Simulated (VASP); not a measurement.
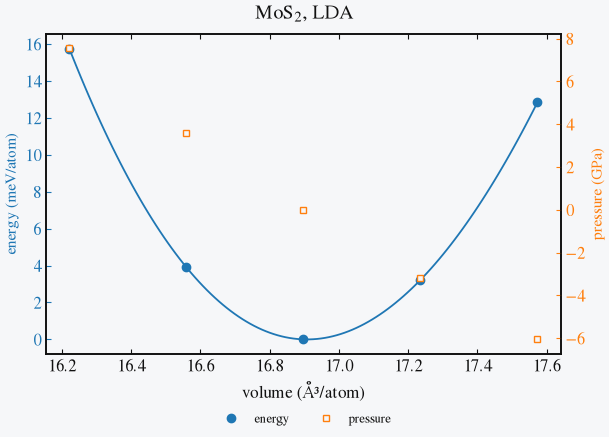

Computed with VASP 6.6.1: plane-wave DFT, no spin polarisation; energies at scaled volumes of the given cell, shape and fractions fixed, counted from the fit's minimum, third-order Birch-Murnaghan fit. Level: LDA.

```csv
setting,value
k mesh,8×8×8
occupations,Gaussian
smearing width,0.02 eV
potentials,"VASP PAW LDA potentials, recommended"
wave cutoff,520 eV
```

Cell as given: a = 6.253 Å, b = 6.253 Å, c = 6.253 Å, α = 28.96°, β = 28.96°, γ = 28.96°; 3 atoms.

Energy and pressure against volume for MoS₂, space group R3m (No. 160).

A third-order Birch–Murnaghan fit gives V0 = 16.91 Å³/atom, B0 = 168 GPa and B′ = 4.4. The energy is 15.74 meV/atom at volume 16.22 Å³/atom and 12.85 meV/atom at 17.57 Å³/atom; the lowest computed point is at volume 16.90 Å³/atom (0.00 meV/atom), and no other minimum shows among the points. The pressure falls from 7.54 GPa at volume 16.22 Å³/atom to −6.06 GPa at 17.57 Å³/atom, and changes sign near 16.90 Å³/atom.

Limits of the calculation: the atomic fractions, and in a volume scan the shape, are frozen while scaling, which makes layered, chain and framework solids too stiff.

Timing: 6 timed runs behind this (LDA equation of state; inputs of 3 atoms) needed 50 s to 4.7 min of wall time each (median 57 s), on one MPI rank of Intel Xeon 6975P-C (Granite Rapids). Launch command: `mpirun -np 1 vasp_std > vasp.out`. The hosts were shared with other jobs, which can slow a run.
